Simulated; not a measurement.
**ZnO: a changed input and its effect**

System: ZnO (Cm, 4 atoms in the cell).
Method of run A: DFT PBE, scalar-relativistic, plane waves, PAW, no spin polarisation.

The structure derives from an entry of the Crystallography Open Database. Text and figures count atoms from 1; the logs count them from 0 in places.

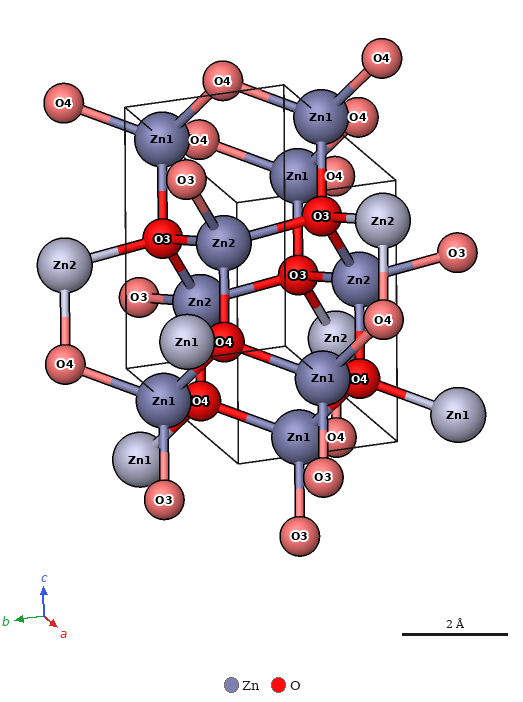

The input geometry (ball-and-stick view of the cell 2 times as large as that of the calculation, set on its symmetry axes, seen at an oblique angle; neighbours outside the cell are drawn fainter; atoms are numbered from 1 in the order of the input). Near neighbours in the crystal (not all of them lie inside the picture): Zn has 4 O at 1.99 to 2.01 Å; O has 4 Zn at 1.99 to 2.01 Å.

**The input, run A**
```yaml
crystal:
  lattice:
    - [3.2794753195, 0.0, 0.0]
    - [-1.6397376597, 2.8401089378, 0.021300817]
    - [0.0, 0.0396984785, 5.2931304705]
  atoms:
    - { symbol: Zn, position: [0.3333333333, 0.6666666667, 0.0015026883] }
    - { symbol: Zn, position: [0.6666666667, 0.3333333333, 0.5015026883] }
    - { symbol: O, position: [0.3333333333, 0.6666666667, 0.3805973117] }
    - { symbol: O, position: [0.6666666667, 0.3333333333, 0.8805973117] }
basis:
  ecutwfc: 420
kpoints:
  mp_grid: { grid: [12, 12, 6] }
hamiltonian:
  xc: pbe
scf:
  occupations: { method: gaussian, width: 0.05 }
output:
  forces: true
  stress: true
  eigenvalues: true
```

Command:
```bash
dft run input.yaml --threads 1 --pin off --max-ram 2560MiB --backend cpu --events-out ev --progress --plain --runs-dir out
```

Hardware: 1 thread of Intel Xeon (Sapphire Rapids), 32 GiB of memory available, shared host.

**Output, shortened to warnings, some set-up lines, iterations and results (run A)**
```
Basis set: ecut = 420 eV, 979 PW (Γ), exchange–correlation on 48×48×72 points (8 copies of the dense FFT grid, shifted against one another)
Symmetry: 2 space group operations
k-points: 242 of 864 (time reversal used)
Initial density: superposition of atomic densities (neutral atoms: chi_scale 0, normalization atom), corrected by the library's trained network
[...]
SCF iter   1: F=—  HF=-7773.689775 eV  |F-HF|=—  |Δ(HF+E_count)|=         —  Δρ=6.24e-4  dr2=6.68e-5  ethr=1.77e-3  ⟨swp⟩=6.0  Hψ=23129  notcnv=0
SCF iter   2: F=—  HF=-7773.691243 eV  |F-HF|=—  |Δ(HF+E_count)|=   1.47e-3  Δρ=4.16e-4  dr2=2.89e-5  ethr=1.86e-7  ⟨swp⟩=3.0  Hψ=14470  notcnv=0
SCF iter   3: F=—  HF=-7773.691312 eV  |F-HF|=—  |Δ(HF+E_count)|=   6.91e-5  Δρ=2.40e-4  dr2=1.22e-5  ethr=8.02e-8  ⟨swp⟩=2.0  Hψ=9196  notcnv=0
SCF iter   4: F=—  HF=-7773.691353 eV  |F-HF|=—  |Δ(HF+E_count)|=   4.13e-5  Δρ=8.28e-5  dr2=1.65e-6  ethr=3.38e-8  ⟨swp⟩=2.0  Hψ=8716  notcnv=0
SCF iter   5: F=—  HF=-7773.691360 eV  |F-HF|=—  |Δ(HF+E_count)|=   6.95e-6  Δρ=2.10e-5  dr2=1.16e-7  ethr=4.59e-9  ⟨swp⟩=2.0  Hψ=9398  notcnv=0
SCF iter   6: F=-7773.691361 eV  HF=-7773.691361 eV  |F-HF|=2.85e-8  |Δ(HF+E_count)|=   5.97e-7  Δρ=1.51e-5  dr2=8.61e-8  ethr=2.78e-10  ⟨swp⟩=5.2  Hψ=23731  notcnv=0
SCF 1 converged in 6 iterations: F = -7773.691361 eV  dr2 = 8.61e-8
SCF converged after 6 iterations
Free energy (F): -7773.691361 eV
Harris-Foulkes:  -7773.691361 eV  (|F-HF|=2.85e-8)
Internal energy: -7773.691361 eV  (E = F + TS)
E sigma→0 (E₀):  -7773.691361 eV
Fermi energy:    7.084399 eV
--- Per-component energies (eV) ---
  E_band       = 50.937027
  E_kinetic    = 610.040092
  E_local      = -4055.837761  (includes V_loc(G=0)·N_el)
  E_nonlocal   = 1335.250344
  E_hartree    = 1665.193574
  E_xc         = -419.302921
  E_vxc        = -288.965723  (∫ρ·V_xc dr)
  E_paw        = -3980.677853  (= ΣΔE_a)
  E_vpaw       = -879.946127  (= ΣTr[D̂ρ^β])
  E_aug_tail   = 0.004101  (compensation charges beyond the density's cutoff)
  E_ewald      = -2928.360936
  E_smearing   = -0.000000  (= −TS)
  E_closure    = 0.000000  (closes the sum)
  Σ components = -7773.691361   (vs F -7773.691361, Δ=0.00e0)
--- Forces (eV/Å), atoms counted from 1 ---
  atom   1  Zn    -0.00000000    -0.05623043     0.00002360
  atom   2  Zn    -0.00000000    -0.05251528     0.00004816
  atom   3  O      0.00000000     0.05227440    -0.00008919
  atom   4  O      0.00000000     0.05646160    -0.00006239
  max |Σ_I F_I| component: 7.98e-5 eV/Å
--- Stress (GPa, compression-positive) ---
        0.015200       0.000000      -0.000000
        0.000000       0.021572      -0.760706
       -0.000000      -0.760706       0.034822
  P = ⅓ Tr σ = 0.0239 GPa (0.239 kbar)
```

The input of run B differs as follows (lines with − go, lines with + come):
```diff
-  mp_grid: { grid: [12, 12, 6] }
+  mp_grid: { grid: [12, 11, 7] }
+  max_iter: 80
```

What does this change do to the results?

The energy doesn't change within 0.01 meV per atom. The number of SCF iterations is the same. The irreducible k-points go from 242 to 463. On the same kind of shared host run B took about 1.7 times as long.

**Output, shortened to warnings, some set-up lines, iterations and results (run B)**
```
Warning: crystal.symmetry: narrowed to the stabiliser of the k-point mesh — unitary ops 2 → 1; excluded 1 operation that carries a point of the 12×11×7 mesh (shift [0, 0, 0]) off the mesh (the run samples exactly the mesh kpoints.mp_grid names, as under crystal.symmetry.detect: false, and its converged state has the mesh's symmetry, not the crystal's; ε∞, the Born charges and the force constants …
Basis set: ecut = 420 eV, 979 PW (Γ), exchange–correlation on 48×48×72 points (8 copies of the dense FFT grid, shifted against one another)
Symmetry: 1 space group operations
k-points: 463 of 924 (time reversal used)
Initial density: superposition of atomic densities (neutral atoms: chi_scale 0, normalization atom), corrected by the library's trained network
[...]
SCF iter   1: F=—  HF=-7773.689800 eV  |F-HF|=—  |Δ(HF+E_count)|=         —  Δρ=6.24e-4  dr2=6.71e-5  ethr=1.77e-3  ⟨swp⟩=6.1  Hψ=44181  notcnv=0
SCF iter   2: F=—  HF=-7773.691259 eV  |F-HF|=—  |Δ(HF+E_count)|=   1.46e-3  Δρ=4.15e-4  dr2=2.87e-5  ethr=1.87e-7  ⟨swp⟩=3.0  Hψ=27689  notcnv=0
SCF iter   3: F=—  HF=-7773.691329 eV  |F-HF|=—  |Δ(HF+E_count)|=   7.00e-5  Δρ=2.39e-4  dr2=1.21e-5  ethr=7.97e-8  ⟨swp⟩=2.0  Hψ=17594  notcnv=0
SCF iter   4: F=—  HF=-7773.691369 eV  |F-HF|=—  |Δ(HF+E_count)|=   3.97e-5  Δρ=8.80e-5  dr2=1.84e-6  ethr=3.36e-8  ⟨swp⟩=2.0  Hψ=16697  notcnv=0
SCF iter   5: F=—  HF=-7773.691377 eV  |F-HF|=—  |Δ(HF+E_count)|=   7.88e-6  Δρ=2.30e-5  dr2=1.35e-7  ethr=5.10e-9  ⟨swp⟩=2.0  Hψ=18010  notcnv=0
SCF iter   6: F=-7773.691377 eV  HF=-7773.691377 eV  |F-HF|=1.70e-8  |Δ(HF+E_count)|=   6.36e-7  Δρ=1.57e-5  dr2=9.21e-8  ethr=2.78e-10  ⟨swp⟩=5.2  Hψ=45178  notcnv=0
SCF 1 converged in 6 iterations: F = -7773.691377 eV  dr2 = 9.21e-8
SCF converged after 6 iterations
Free energy (F): -7773.691377 eV
Harris-Foulkes:  -7773.691377 eV  (|F-HF|=1.70e-8)
Internal energy: -7773.691377 eV  (E = F + TS)
E sigma→0 (E₀):  -7773.691377 eV
Fermi energy:    7.084391 eV
--- Per-component energies (eV) ---
  E_band       = 50.936220
  E_kinetic    = 610.039688
  E_local      = -4055.838392  (includes V_loc(G=0)·N_el)
  E_nonlocal   = 1335.250457
  E_hartree    = 1665.194137
  E_xc         = -419.302864
  E_vxc        = -288.965644  (∫ρ·V_xc dr)
  E_paw        = -3980.677567  (= ΣΔE_a)
  E_vpaw       = -879.948123  (= ΣTr[D̂ρ^β])
  E_aug_tail   = 0.004101  (compensation charges beyond the density's cutoff)
  E_ewald      = -2928.360936
  E_smearing   = -0.000000  (= −TS)
  E_closure    = 0.000000  (closes the sum)
  Σ components = -7773.691377   (vs F -7773.691377, Δ=0.00e0)
--- Forces (eV/Å), atoms counted from 1 ---
  atom   1  Zn    -0.00000321    -0.05625923     0.00010333
  atom   2  Zn     0.00001257    -0.05251552     0.00009094
  atom   3  O     -0.00001053     0.05227348    -0.00013661
  atom   4  O      0.00000130     0.05648780    -0.00014896
  max |Σ_I F_I| component: 9.13e-5 eV/Å
--- Stress (GPa, compression-positive) ---
        0.015238       0.000142       0.000047
        0.000142       0.022318      -0.760497
        0.000047      -0.760497       0.036083
  P = ⅓ Tr σ = 0.0245 GPa (0.245 kbar)
```

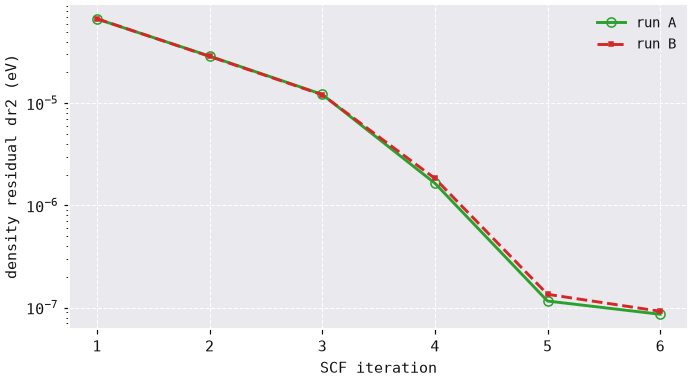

Convergence of the two runs: density residual dr2 against the SCF iteration. Run A takes 6 iterations in all, and run B takes 6.

**The two runs side by side**

```tsv
quantity	run A	run B
outcome	converged	converged
free energy per atom (eV)	−1943.4228	−1943.4228
gap on the mesh (eV)	0.74	0.74
pressure (GPa)	0.02	0.02
largest force (eV/Å)	0.056	0.056
SCF iterations	6	6
irreducible k-points	242	463
plane waves at Γ	979	979
wall time (shared host)	18 s	30 s
```

For run B: This input holds a deliberate fault: a mesh that breaks the symmetry (`kpoints.mp_grid.grid`). It hardly changed the energy here: the run converged to that of the sound run within 1 meV per atom. Warnings: the k-point mesh lowers the symmetry that the run can use.
